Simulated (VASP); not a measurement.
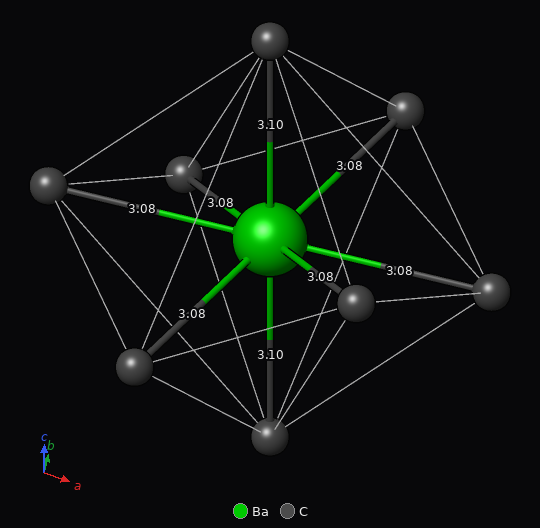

Coordination of Ba in BaC₂ (R-3m); bond lengths in Å. Continuous shape measures are computed against ideal polyhedra (0 is ideal; above about 3 the distortion is strong). Source: a cell listed in the Materials Project, as set up for an electronic-structure calculation.

**Name the coordination polyhedron and say how regular it is.**

BaC8: a clearly distorted cube (coordination number 8, S = 1.48; next best hexagonal bipyramid, S = 2.9).

**Does the central atom sit at the centroid of its ligands?**

Yes, to within 0.01 Å; the site symmetry is -3m.

Cost: the PBE single point behind this (3 atoms in its input) took 22 s on one MPI rank of AMD EPYC 9R45 (Zen 5). Launch command: `mpirun -np 1 vasp_std > vasp.out`. The host was shared with other jobs, which can slow a run.
